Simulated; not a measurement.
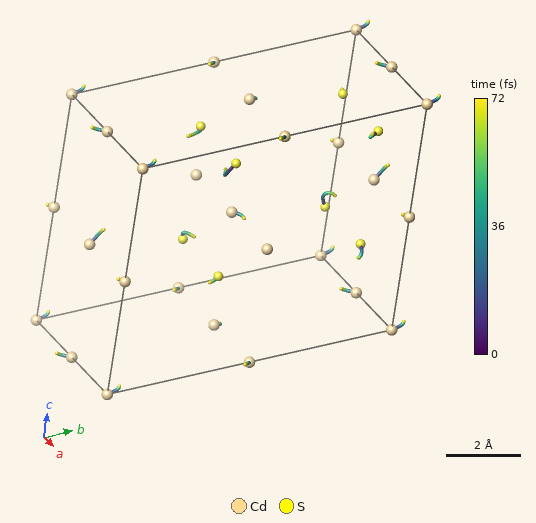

First-principles dynamics of a 16-atom cell of CdS (set up in F-43m), 72 fs long. Dots mark each atom's position at evenly spaced times, coloured by time; spheres stand at the starting positions. Seen slightly off an axis in the reduced simulation cell.

Level of theory: DFT PBE, scalar-relativistic, plane waves, PAW. Set-up: plane-wave cutoff 420 eV; k-point mesh 2 × 2 × 2; Fermi-Dirac smearing 0.224 eV; volume 1.1 times that of the reference crystal; constant energy (NVE); velocities drawn for 2600 K; time step 3 fs.

### How do the atoms move?

Root-mean-square distances from the starting positions over the second half, with the common drift of all atoms taken out: S 0.47 Å, Cd 0.32 Å. The run lasts only 72 fs, too short to tell vibration from diffusion.

Cost: 3.7 min on 4 threads of Arm Neoverse N1 (shared host), peak memory 1.4 GiB.
